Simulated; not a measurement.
GaSb

Input file:

```
crystal:
  lattice:
    - [4.261340881, 0.0, 0.0]
    - [-2.1306704405, 3.6904294572, 0.0]
    - [0.0, 0.0, 7.0280426172]
  atoms:
    - { symbol: Ga, position: [0.5478586263, 0.2230480658, 0.5004759561] }
    - { symbol: Ga, position: [0.4521413737, 0.7769519342, 0.0004759561] }
    - { symbol: Sb, position: [0.7828511879, 0.4411832816, 0.8744240439] }
    - { symbol: Sb, position: [0.2171488121, 0.5588167184, 0.3744240439] }
basis:
  ecutwfc: 420
kpoints:
  mp_grid: { grid: [9, 9, 6] }
hamiltonian:
  xc: lda
  pseudopotentials: { kind: paw, paw: { folder: soft_1 } }
scf:
  occupations: { method: gaussian, width: 0.03 }
output:
  forces: true
  stress: true
  eigenvalues: true
  write_density: true
  write_potential: true
  elf: true
  volumetric_format: npy
```

Launched as:

```sh
dft run input.yaml --threads 2 --pin off --max-ram 4096MiB --backend cpu --events-out ev --progress --plain --runs-dir out
```

Below, planes, directions and counts refer to the conventional cell (a = 4.26 Å, b = 7.03 Å, c = 4.26 Å, α = 90.00°, β = 120.00°, γ = 90.00°).

Space group P2₁; a cell that goes back to a database of computed crystals (as listed there, or changed since), not necessarily the ambient phase; not relaxed (largest force 0.7 eV/Å); PAW files of the earlier set (soft_1).

These are results of DFT LDA, scalar-relativistic, plane waves, PAW, not measurements.

What will maps of the valence pseudo-density and electron localisation function show?

Answer. Ga–Sb (2.80 Å): the density is about 0.33 e/Å³ at the midpoint; the ELF peaks at about 0.70 between the atoms.

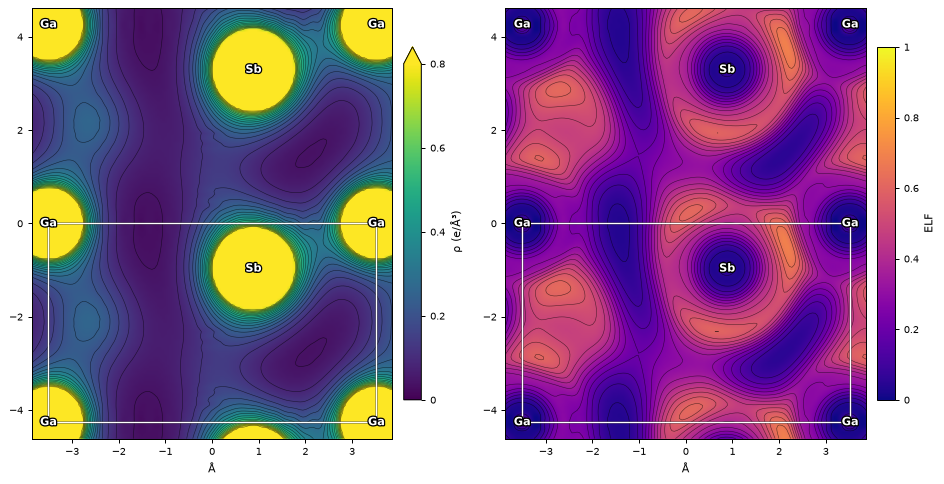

Computed valence pseudo-density and electron localisation function on the (101̄) plane of the conventional cell, in this order. 

Core electrons are frozen (PAW), and the valence fields are smoothed inside the atomic spheres.

Time and hardware: the LDA single point behind this (4 atoms in its input) needed 73 s of wall time on 2 threads of Arm Neoverse N1, with a peak memory of 0.64 GiB. The host was shared, so the time is rough. The program was a development build.
